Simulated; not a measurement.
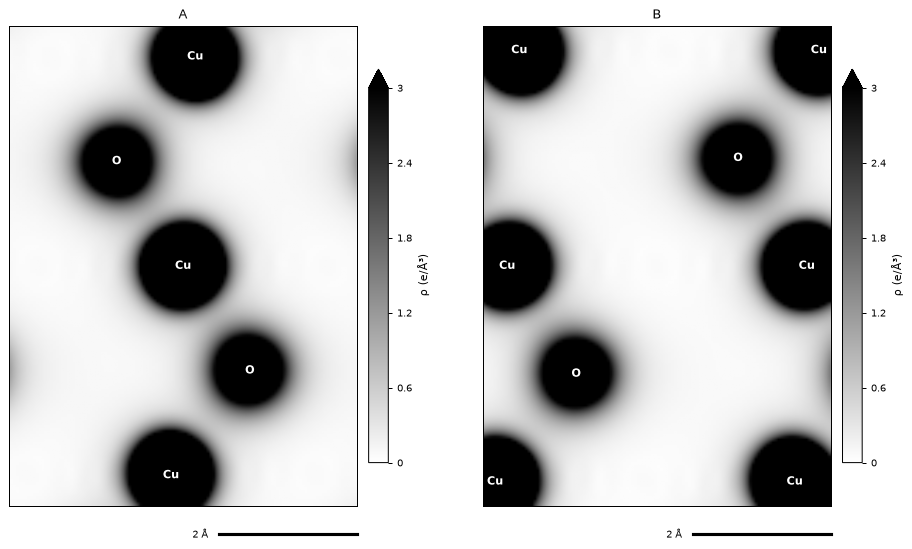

Cu₂O. The valence pseudo-density of two cells that differ in size, on the (11̄0) plane of each (indices in the axes of the calculation cell), at one length scale and on one colour scale; one has 12.4 and the other 13.5 Å³ an atom.

Space group R-3m; a point of a scan over the structure, not its minimum; computed without spin polarisation; PAW files of the earlier set (soft_1).

Level of theory: DFT PBE+U, scalar-relativistic, plane waves, PAW.

The density is the valence pseudo-density of a PAW calculation; it isn't the true density close to the nuclei.

The larger cell:

```
CELL_PARAMETERS angstrom
4.33211 0.08664 0.08664
0.08664 4.33211 0.08664
0.08664 0.08664 4.33211
ATOMIC_POSITIONS crystal
Cu 0.25000 0.25000 0.25000
Cu 0.25000 0.75000 0.75000
Cu 0.75000 0.75000 0.25000
Cu 0.75000 0.25000 0.75000
O 0.00000 0.00000 0.00000
O 0.50000 0.50000 0.50000
```

The smaller cell: a = 4.204 Å, b = 4.204 Å, c = 4.204 Å, α = 87.61°, β = 87.61°, γ = 87.61°.

Question: Which is the denser cell? Describe the effect of the change.

Answer: Panel A is the smaller cell, by 9 % in volume. From the larger cell to the smaller, the shortest Cu–O contact goes from 1.85 to 1.79 Å, and the density at its midpoint from 0.8 to 0.93 e/Å³; the pressure goes from 0.6 to 12 GPa; the Kohn–Sham gap goes from 0.69 eV to 0.90 eV.

Time and hardware: of two timed runs behind this (PBE+U single point; inputs of 6 atoms), the shorter took 17 s of wall time and the longer 20 s, on 2 threads of Arm Neoverse N1. Launch command: `dft run input.yaml --threads 2 --pin off --max-ram 4096MiB --backend cpu --events-out ev --progress --plain --runs-dir out`. The hosts were shared with other jobs. The program was a development build.
